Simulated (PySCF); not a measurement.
**Energy of InP along an even scaling of the cell**

System: InP (2 atoms in the cell).
Method: Kohn-Sham DFT of a periodic cell in Gaussian orbitals, PBEsol, DZVP-MOLOPT-SR/GTH-PBE, no spin polarisation (PySCF 2.14.0).

The 7 runs differ only in the geometry, by an even scaling of the cell at fixed fractional positions. The structure derives from an entry of the Crystallography Open Database.

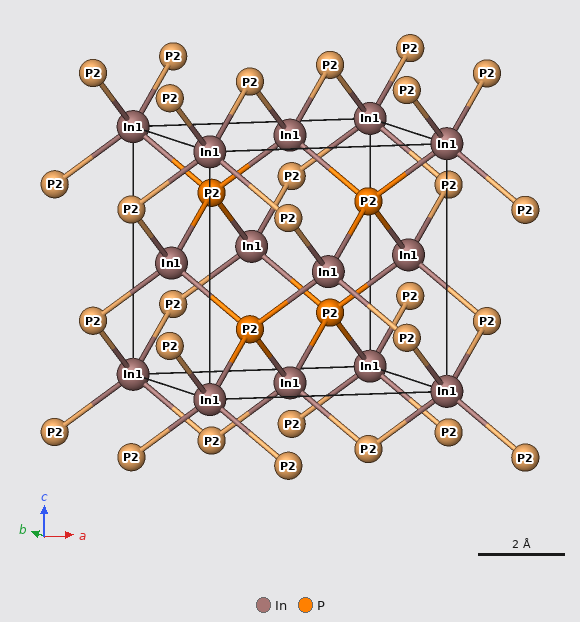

Figure 1. The structure of run 4 (ball-and-stick view of the cell 4 times as large as that of the calculation, set on its symmetry axes, seen slightly off an axis; neighbours outside the cell are drawn fainter; atoms are numbered from 1 in the order of the input). An atom can appear more than once, as a periodic image.

### Input file of run 4
```python
import json
import numpy as np
from pyscf.pbc import gto, scf, dft, df

cell = gto.Cell()
cell.basis = {'In': 'DZVP-MOLOPT-SR-GTH-q13', 'P': 'DZVP-MOLOPT-SR-GTH-q5'}
cell.pseudo = {'In': 'GTH-PBE-q13', 'P': 'GTH-PBE-q5'}
cell.fromfile('InP.cif')
cell.ke_cutoff = 93  # hartree
cell.exp_to_discard = 0.02
cell.precision = 1e-08
cell.space_group_symmetry = True
cell.symmorphic = False
cell.max_memory = 5040  # MB
cell.verbose = 4
cell.build()

res = {}
kpts = cell.make_kpts([3, 3, 3], space_group_symmetry=True, time_reversal_symmetry=True)
cell.space_group_symmetry = False  # the mesh holds the operations; no search on the supercells of the integral code
mf = dft.KRKS(cell, kpts, xc='pbesol')
mf = mf.multigrid_numint()
mf = mf.smearing(sigma=0.00183747, method='fermi')  # hartree
mf.conv_tol = 1e-07
mf.max_cycle = 60

mf.kernel()
res.update(converged=bool(mf.converged), e_tot=mf.e_tot, nelec=cell.nelectron, nao=cell.nao, mesh=list(map(int, cell.mesh)), a=cell.lattice_vectors().tolist(), coords=cell.atom_coords().tolist(),
           mo_energy=[np.real(x).tolist() for x in mf.mo_energy], mo_occ=[np.real(x).tolist() for x in mf.mo_occ])
res.update(e_free=mf.e_free, e_zero=mf.e_zero)
res.update(kpts=kpts.kpts_scaled_ibz.tolist(), weights=kpts.weights_ibz.tolist())
res['parts'] = {k: float(np.real(v)) for k, v in mf.scf_summary.items() if np.isscalar(v)}
json.dump(res, open('results.json', 'w'))
if not mf.converged:
    raise SystemExit('SCF not converged')

print('levels (eV)')
for i, kp in enumerate(res['kpts'][:40]):
    print('k %7.4f %7.4f %7.4f  ' % tuple(kp), ' '.join('%.3f' % (x * 27.211386) for x in res['mo_energy'][i][:14]))

mf = mf.to_khf()  # unfold to the whole mesh
kpts = mf.kpts
# Mulliken populations
dm, s = np.asarray(mf.make_rdm1()), np.asarray(mf.get_ovlp())
sites = cell.aoslice_by_atom()[:, 2:]
tot = np.einsum('kij,kji->i', dm, s).real / len(kpts)
res['mulliken'] = [cell.atom_charge(i) - tot[a0:a1].sum() for i, (a0, a1) in enumerate(sites)]
print('Mulliken charges', np.round(res['mulliken'], 5))
res['done'] = True
json.dump(res, open('results.json', 'w'))
```

### File InP.cif of run 4
```
data_InP
_cell_length_a 4.14435284
_cell_length_b 4.14435284
_cell_length_c 4.14435284
_cell_angle_alpha 60.00000000
_cell_angle_beta 60.00000000
_cell_angle_gamma 60.00000000
_space_group_name_H-M_alt 'P1'
_space_group_name_Hall 'P 1'
_space_group_IT_number 1
loop_
_space_group_symop_operation_xyz
'x,y,z'
loop_
_atom_site_label
_atom_site_type_symbol
_atom_site_symmetry_multiplicity
_atom_site_Wyckoff_symbol
_atom_site_fract_x
_atom_site_fract_y
_atom_site_fract_z
_atom_site_occupancy
In1 In 1 a 0.0000000000 0.0000000000 0.0000000000 1
P1 P 1 a 0.7500000000 0.7500000000 0.7500000000 1
```

Command:
```bash
OMP_NUM_THREADS=4 python -u run.py > log
```

Lattice vectors (Å) and fractional positions of run 4:
```
   0.000000    2.930500    2.930500
   2.930500    0.000000    2.930500
   2.930500    2.930500    0.000000
In  0.000000  0.000000  0.000000
P   0.750000  0.750000  0.750000
```

Run 6 has the same physical settings and fractional positions; its lattice vectors (Å) are:
```
   0.000000    2.969064    2.969064
   2.969064    0.000000    2.969064
   2.969064    2.969064    0.000000
```

### Results, with one run withheld

```csv
run,volume per atom (Å³),"free energy per atom, from the lowest run given (meV)",gap on the mesh (eV)
1,23.657,53.88,0.87
2,24.160,32.31,0.76
3,24.663,16.72,0.65
4,25.167,6.48,0.54
5,25.670,0.00,0.43
6,26.173,?,?
7,26.677,1.21,0.23
```

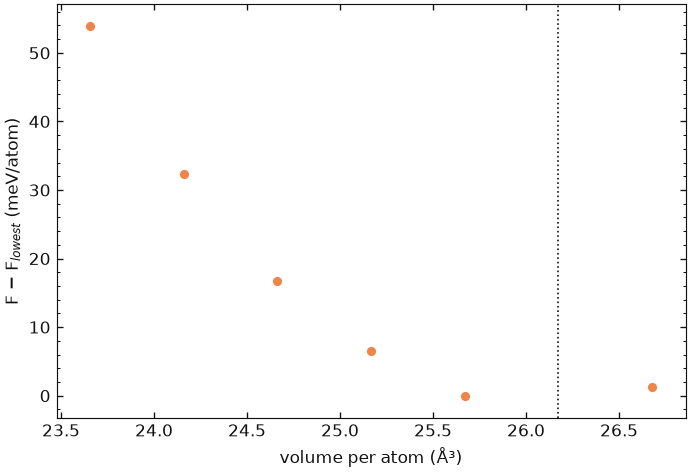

Figure 2. Free energy per atom of the runs given; the dotted line marks run 6.

What should run 6 give?

A cubic polynomial in V^(−2/3) (the Birch–Murnaghan form), fitted to the 6 runs given, misses them by at most 0.35 meV per atom. With x = V^(−2/3) − 0.11707 Å⁻², it reads F = 9.7936 + 6412.5 x + 9.1786e+05 x² − 2.4173e+06 x³ (meV per atom). At run 6 it gives −1.27 meV per atom, and the run itself gives −1.21. The fit has its minimum at 26.109 Å³ per atom, where V d²F/dV² gives 66.4 GPa: the bulk modulus at this level, since symmetry fixes the shape and the positions. The gap on the mesh goes, without turning, from 0.87 eV in run 1 to 0.23 eV in run 7; run 6 has 0.33 eV. These are gaps of this functional on this mesh, which can miss the band edges; they aren't the measured gap.

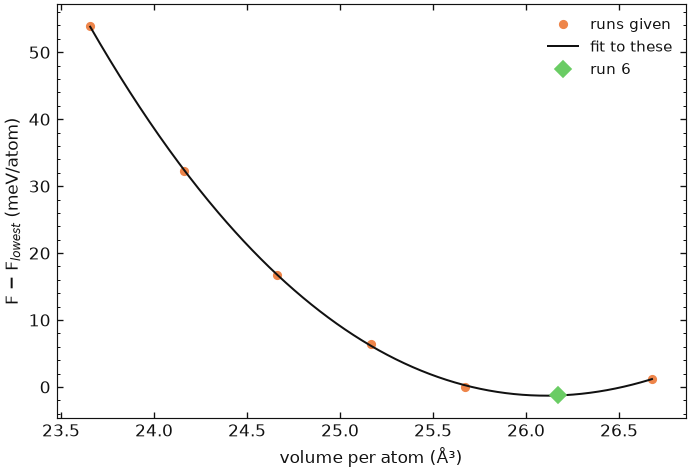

Figure 3. The fit and the withheld run.

### Output (run 6)
```
Discarded 0 diffused primitive functions, 0 contracted functions
time reversal: True
k-points in IBZ                         weights
  0:  0.000000,  0.000000,  0.000000    1/27
  1:  0.666667,  0.666667, -0.000000    6/27
  2:  0.666667,  0.666667,  0.333333    12/27
  3:  0.666667,  0.666667,  0.666667    8/27

******** <class 'pyscf.pbc.scf.smearing.SmearingKsymAdaptedKRKS'> ********
method = SmearingKsymAdaptedKRKS
initial guess = minao
damping factor = 0
level_shift factor = 0
DIIS = <class 'pyscf.scf.diis.CDIIS'>
diis_start_cycle = 1
diis_space = 8
diis_damp = 0
SCF conv_tol = 1e-07
SCF conv_tol_grad = None
SCF max_cycles = 60
direct_scf = True
direct_scf_tol = 1e-13

******** PBC SCF flags ********
N kpts (BZ) = 27
N kpts (IBZ) = 4
Exchange divergence treatment (exxdiv) = ewald
    madelung (= occupied orbital energy shift) = 0.13619358509349483
    Total energy shift due to Ewald probe charge = -1/2 * Nelec*madelung = -1.22574226584
DF object = <pyscf.pbc.df.fft.FFTDF object>
XC functionals = pbesol
small_rho_cutoff = 0
Uniform grid, mesh = [37 37 37]
Set gradient conv threshold to 0.000316228
nelec by numeric integration = 17.99999907329247
init E= -62.7780783551629
    sigma = 0.00183747  Optimized mu = 0.255883662106  entropy = 0.012409551187
nelec by numeric integration = 17.999999999997172
    Total E(T) = -62.7916507565659  Free energy = -62.7916735587439  E0 = -62.7916621576549
cycle= 1 E= -62.7916507565659  delta_E= -0.0136  |g|= 0.203  |ddm|= 5.09
    sigma = 0.00183747  Optimized mu = 0.255997605532  entropy = 0.115555254539
nelec by numeric integration = 17.999999999998227
    Total E(T) = -62.7904227436183  Free energy = -62.7906350729318  E0 = -62.790528908275
cycle= 2 E= -62.7904227436183  delta_E= 0.00123  |g|= 0.236  |ddm|= 1.73
    sigma = 0.00183747  Optimized mu = 0.251140775902  entropy = 0.030685403835
nelec by numeric integration = 17.999999999997886
    Total E(T) = -62.7967462378946  Free energy = -62.7968026214036  E0 = -62.7967744296491
cycle= 3 E= -62.7967462378946  delta_E= -0.00632  |g|= 0.0365  |ddm|= 1.34
    sigma = 0.00183747  Optimized mu = 0.253384487427  entropy = 0.0397431763147
nelec by numeric integration = 17.999999999997865
    Total E(T) = -62.7968948910207  Free energy = -62.7969679179149  E0 = -62.7969314044678
cycle= 4 E= -62.7968948910207  delta_E= -0.000149  |g|= 0.000939  |ddm|= 0.119
    sigma = 0.00183747  Optimized mu = 0.253423070922  entropy = 0.0397585665613
nelec by numeric integration = 17.99999999999787
    Total E(T) = -62.7968949528299  Free energy = -62.7969680080032  E0 = -62.7969314804165
cycle= 5 E= -62.7968949528299  delta_E= -6.18e-08  |g|= 6.85e-05  |ddm|= 0.00195
    sigma = 0.00183747  Optimized mu = 0.25343116434  entropy = 0.039799334766
nelec by numeric integration = 17.999999999997872
    Total E(T) = -62.7968948777727  Free energy = -62.7969680078564  E0 = -62.7969314428146
Extra cycle  E= -62.7968948777727  delta_E= 7.51e-08  |g|= 8.94e-05  |ddm|= 0.000525
converged SCF energy = -62.7968948777727
levels (eV)
k  0.0000  0.0000  0.0000   -7.501 -7.501 -7.501 -7.365 -7.365 -4.620 6.704 6.704 6.704 7.032 10.652 10.652 10.652 17.063
k  0.6667  0.6667 -0.0000   -7.624 -7.431 -7.431 -7.397 -7.340 -3.204 2.196 4.823 4.823 8.600 9.427 14.219 14.219 14.624
k  0.6667  0.6667  0.3333   -7.620 -7.446 -7.430 -7.377 -7.353 -2.506 1.206 3.352 5.050 9.158 11.679 13.524 13.677 14.911
k  0.6667  0.6667  0.6667   -7.575 -7.472 -7.472 -7.358 -7.358 -3.567 2.120 5.930 5.930 8.080 11.500 11.500 12.825 16.609
Mulliken charges [ 0.25651 -0.25651]
```

Time and hardware: 7 timed runs behind this (inputs of 2 atoms) needed 2.6 to 3.1 min of wall time each (median 2.8 min), on 4 threads of Arm Neoverse V2. The hosts were shared with other jobs.
